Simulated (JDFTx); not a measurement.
**A series of single points on Cu3N**

System: Cu3N (Pm-3m, 4 atoms in the cell).
Method: Kohn-Sham DFT of a periodic cell, PBEsol, PseudoDojo-SR-PBEsol-0.4.1-standard, no spin polarisation (JDFTx 1.7.0 (patched build)).

The 7 runs differ only in the geometry, by an even scaling of the cell at fixed fractional positions. The structure derives from an entry of the Crystallography Open Database.

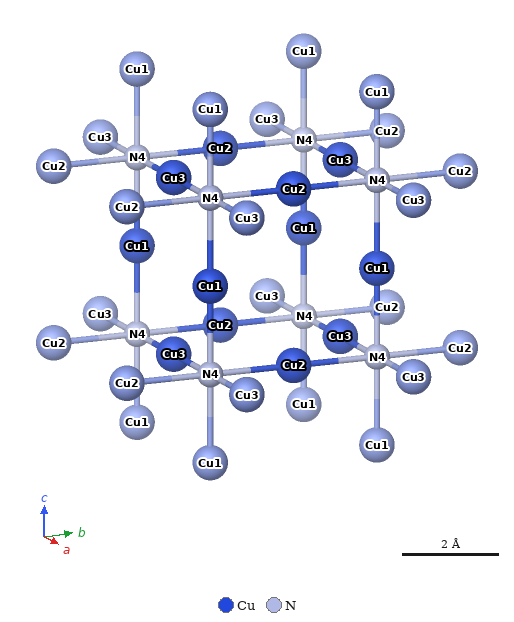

Figure 1. The structure of run 4 (ball-and-stick view of the cell of the calculation, seen slightly off an axis; neighbours outside the cell are drawn fainter; atoms are numbered from 1 in the order of the input). An atom can appear more than once, as a periodic image.

**Input of run 4**
```
lattice \
    7.1941873565     0.0000000000     0.0000000000 \
    0.0000000000     7.1941873565     0.0000000000 \
    0.0000000000     0.0000000000     7.1941873565
coords-type Lattice
ion Cu     0.0000000000     0.0000000000     0.5000000000 1
ion Cu     0.0000000000     0.5000000000     0.0000000000 1
ion Cu     0.5000000000     0.0000000000     0.0000000000 1
ion N      0.0000000000     0.0000000000     0.0000000000 1

ion-species pseudo/Cu.upf
ion-species pseudo/N.upf
elec-cutoff 46 368
elec-ex-corr gga-PBEsol
kpoint-folding 7 7 7
elec-smearing Fermi 0.0018374661
elec-n-bands 40
electronic-SCF nIterations 100 energyDiffThreshold 1e-09
electronic-minimize nIterations 30 energyDiffThreshold 1e-7
forces-output-coords Cartesian

dump-name run.$VAR
dump End Ecomponents EigStats BandEigs Kpoints Forces Stress
```

Command:
```bash
jdftx -c 1 -i Cu3N.in -o Cu3N.out
```

Run 3 differs from it as follows:
```diff
-    7.1941873565     0.0000000000     0.0000000000 \
-    0.0000000000     7.1941873565     0.0000000000 \
-    0.0000000000     0.0000000000     7.1941873565
+    7.1459027651     0.0000000000     0.0000000000 \
+    0.0000000000     7.1459027651     0.0000000000 \
+    0.0000000000     0.0000000000     7.1459027651
```

**Results, with one run withheld**

```csv
run,volume per atom (Å³),"free energy per atom, from the lowest run given (meV)",pressure (GPa),gap on the mesh (eV)
1,12.966,4.47,4.15,0.84
2,13.242,0.00,1.03,0.88
3,13.518,?,?,?
4,13.794,5.66,−4.20,0.94
5,14.070,14.71,−6.36,0.97
6,14.346,27.29,−8.30,1.00
7,14.622,43.02,−10.02,1.02
```

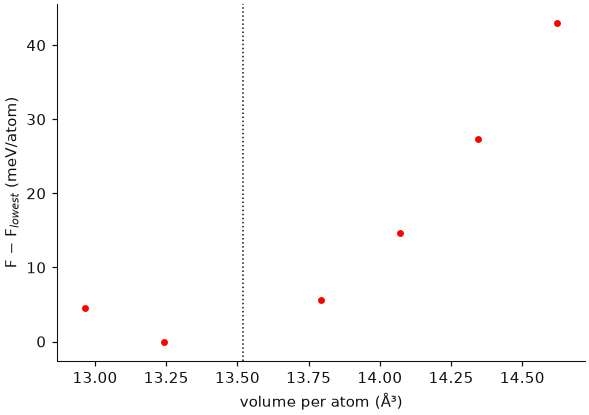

Figure 2. Free energy per atom of the runs given; the dotted line marks run 3.

Fit the runs given and predict run 3.

A cubic polynomial in V^(−2/3) (the Birch–Murnaghan form), fitted to the 6 runs given, misses them by under 0.01 meV per atom. With x = V^(−2/3) − 0.17365 Å⁻², it reads F = 6.3299 − 3244.9 x + 3.9129e+05 x² + 8.5388e+05 x³ (meV per atom). At run 3 it gives 0.59 meV per atom, and the run itself gives 0.59. The slope of the fit gives a pressure −dF/dV of −1.69 GPa there, and the run prints −1.74 GPa. The two needn't agree exactly: the fit is approximate, and the printed stress is taken on a finite basis. The fit has its minimum at 13.345 Å³ per atom, where V d²F/dV² gives 135 GPa: the bulk modulus at this level, since symmetry fixes the shape and the positions. The gap on the mesh goes, without turning, from 0.84 eV in run 1 to 1.02 eV in run 7; run 3 has 0.91 eV. These are gaps of this functional on this mesh, which can miss the band edges; they aren't the measured gap.

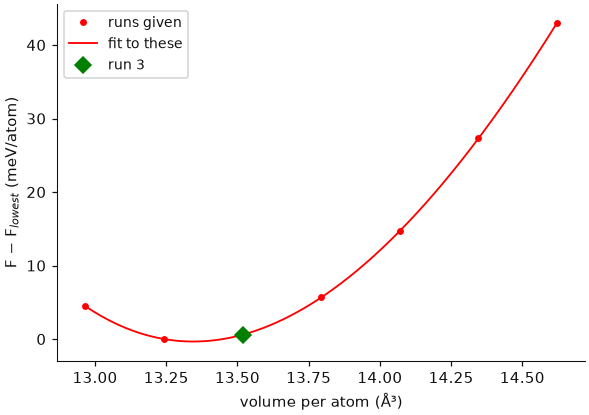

Figure 3. The fit and the withheld run.

**Some lines of the output (run 3)**
```
[...]
unit cell volume = 364.898
     Etot =     -566.2525854108880594
        F =     -566.2525860449081847
	HOMO-LUMO gap: +0.033331
	Optical gap  : +0.046622 at state 18 ( [ +0.285714 +0.428571 +0.428571 ] spin 0 )
```

Cost: 7 timed runs behind this (PBEsol equation of state; inputs of 4 atoms) took 87 to 89 s of wall time each (median 88 s), on one thread of Intel Xeon 6975P-C (Granite Rapids). The hosts were shared with other jobs, which can slow a run.
